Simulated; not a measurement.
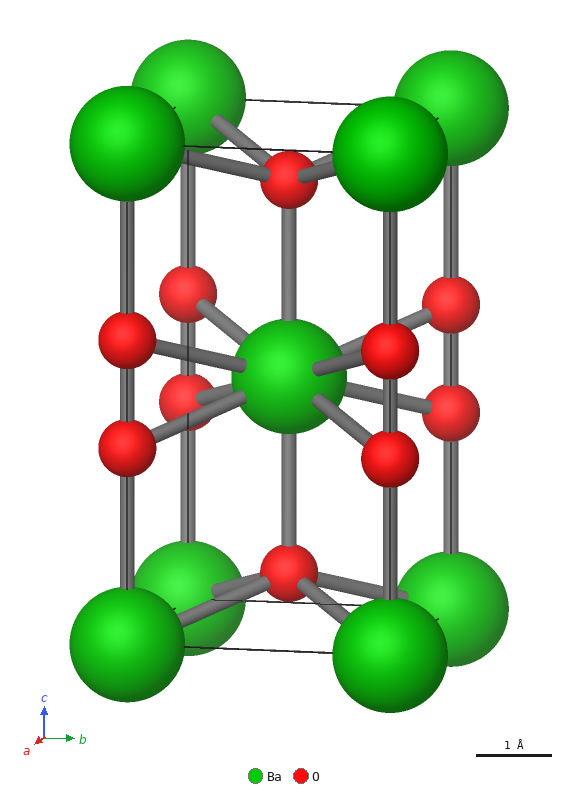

Ball-and-stick drawing of the structure, looking slightly off an axis. The conventional unit cell is drawn as a box.

BaO2, space group I4/mmm (No. 139), a = 3.636 Å, b = 3.636 Å, c = 6.856 Å, α = 90.00°, β = 90.00°, γ = 90.00°. Its origin is a structure listed in the Materials Project. The cell was then strained or its atoms displaced on purpose. It went into a calculation with the program.

This one geometry was computed with an electronic-structure code (DFT, plane waves, PAW) at three levels of theory: PBE, r2SCAN and HSE06. It was relaxed with r2SCAN and then strained.

Which level gives the highest pressure at this volume, and what does that say about its equilibrium volume?

Highest: PBE (11.5 GPa), which points to the largest equilibrium volume. Lowest, with the smallest volume: HSE06 (8.5 GPa). Levels within 0.5 GPa of each other can't be told apart.

How does the band gap change with the level of theory?

PBE: a gap of 2.43 eV, direct; r2SCAN: a gap of 2.89 eV, direct; HSE06: a gap of 4.02 eV, direct.

Collect the results in a table.

| level | cutoff (eV) | k-mesh of the run's cell | gap (eV) | pressure (GPa) |
| --- | --- | --- | --- | --- |
| PBE | 420 | 10×10×10 | 2.43 | 11.5 |
| r2SCAN | 500 | 10×10×10 | 2.89 | 9.9 |
| HSE06 | 420 | 6×6×6 | 4.02 | 8.5 |

Gaps are taken on the k-mesh, the band path or extra points of each run.

Wall times with 3 atoms in the input: PBE single point, 2.2 s; r2SCAN single point, 4.8 s; HSE06 single point, 90 s. They ran on 4 threads of Arm Neoverse V2. Launch command: `dft run input.yaml --threads 4 --pin off --max-ram 4608MiB --backend cpu --events-out ev --progress --plain --runs-dir out`. Each time covers all that its run computed. The hosts were shared, and the program was a development build.
